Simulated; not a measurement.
Consider C.

```
C
1.0
     1.69423   -1.69423    0.00000
     1.69423    1.69423    0.00000
     0.00000    0.00000    3.56680
C
4
Direct
  0.50000 0.50000 0.00000
  0.00000 0.00000 0.50000
  0.50000 0.00000 0.25000
  0.00000 0.50000 0.75000
```

Space group I4₁/amd; changed on purpose from its base cell (strain -0.0500 x Voigt [1, 1, 0, 0, 0, 0], atoms carried along); computed pressure about 39 GPa in this cell.

Computed with DFT LDA, scalar-relativistic, plane waves, PAW.

Question: What will maps of the valence pseudo-density and electron localisation function show?

Answer: C–C (1.49 Å): ρ is about 1.8 e/Å³ halfway; the ELF peaks at about 0.95 between the atoms (localised, covalent bonding).

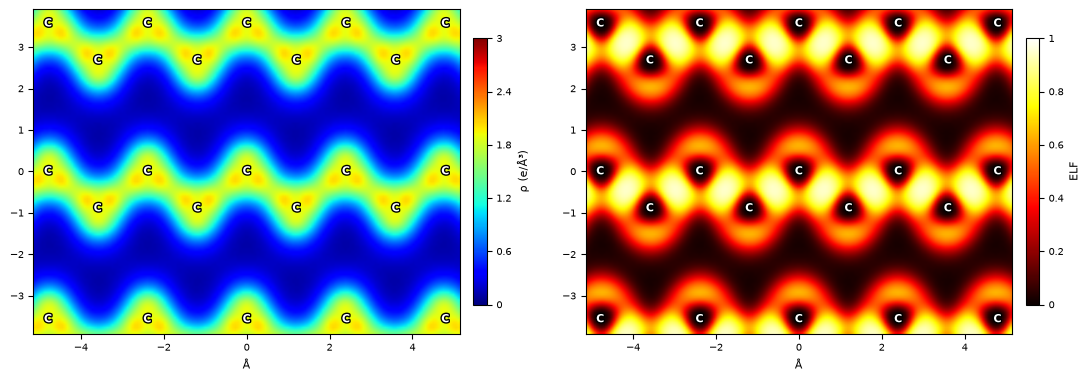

Computed valence pseudo-density and electron localisation function on the (010) plane of the conventional cell, in this order. 

The density is the valence pseudo-density of a PAW calculation; it isn't the true density close to the nuclei.

Run time: the LDA single point behind this (2 atoms in its input) took 2.6 s of wall time on one thread of Intel Xeon at 2.7 GHz, with a peak memory of 0.29 GiB. The host was shared with other jobs. The program was a development build.
